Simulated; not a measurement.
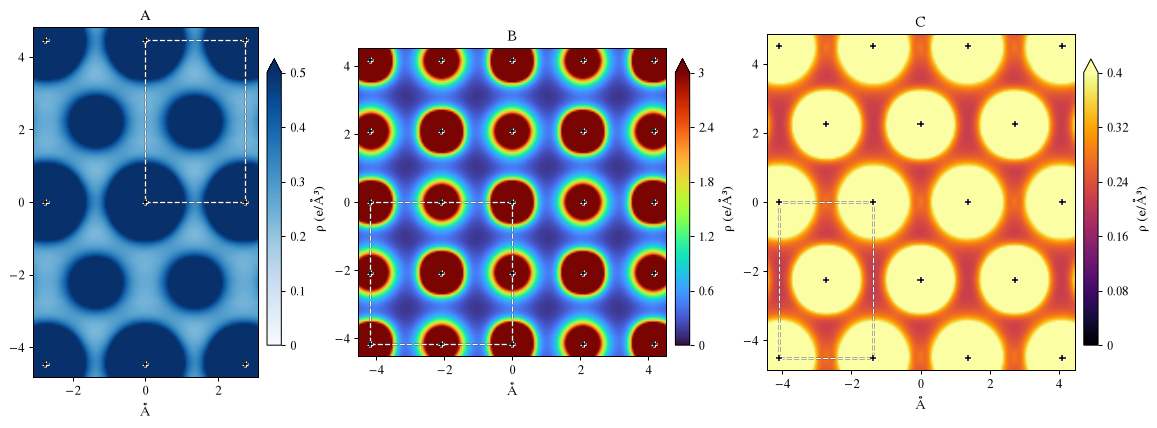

The valence pseudo-density of 3 systems, each on a plane through atoms (crosses mark nuclei in the plane).

Computed with an electronic-structure code, Kohn-Sham DFT of a periodic cell, PBEsol, built-in PAW.

System 1: TiNi, the (101̄) plane of the conventional cell. Space group P4/mmm; a cell that goes back to a database of computed crystals (as listed there, or changed since), not necessarily the ambient phase; computed pressure about −6 GPa in this cell.

```
Ni Ti
1.0
     2.73580    0.00000    0.00000
     0.00000    2.73580    0.00000
     0.00000    0.00000    3.58141
Ni Ti
1 1
Cartesian
  0.0000 0.0000 0.0000
  1.3679 1.3679 1.7907
```

System 2: NiO, the (001) plane of the conventional cell. Space group Fm-3m; computed pressure about −7 GPa in this cell; spin-polarised.

System 3: Rh, the (100) plane of the conventional cell. Space group P6₃/mmc; a cell that goes back to a database of computed crystals (as listed there, or changed since), not necessarily the ambient phase; computed pressure about −18 GPa in this cell.

```cif
data_structure
_symmetry_space_group_name_H-M 'P 1'
_symmetry_Int_Tables_number 1
_cell_length_a 2.7491
_cell_length_b 2.7491
_cell_length_c 4.4578
_cell_angle_alpha 90.000
_cell_angle_beta 90.000
_cell_angle_gamma 120.000
_cell_volume 29.18
loop_
_atom_site_label
_atom_site_type_symbol
_atom_site_fract_x
_atom_site_fract_y
_atom_site_fract_z
_atom_site_occupancy
Rh1 Rh 0.33333 0.66667 0.25000 1
Rh2 Rh 0.66667 0.33333 0.75000 1
```

**Which map belongs to which system?**

Panel A is system 3, Rh: the plane holds Rh. Rh–Rh (2.75 Å): ρ at the midpoint is about 0.33 e/Å³. Panel B is system 2, NiO: the plane holds Ni and O. Ni–O (2.09 Å): the density is about 0.46 e/Å³ at the midpoint. Panel C is system 1, TiNi: the plane holds Ni and Ti. Ti–Ni (2.64 Å): ρ at the midpoint is about 0.27 e/Å³.

Time and hardware: 3 timed runs behind this (inputs of 2 atoms) took 1.5 to 5.3 s of wall time each, on 2 threads of Intel Xeon Platinum 8259CL (Skylake/Cascade Lake). Launch command: `dft run input.yaml --threads 2 --pin off --max-ram 5632MiB --backend cpu --events-out ev --progress --plain --runs-dir out`. The hosts were shared, so the times are rough. The program was a development build.
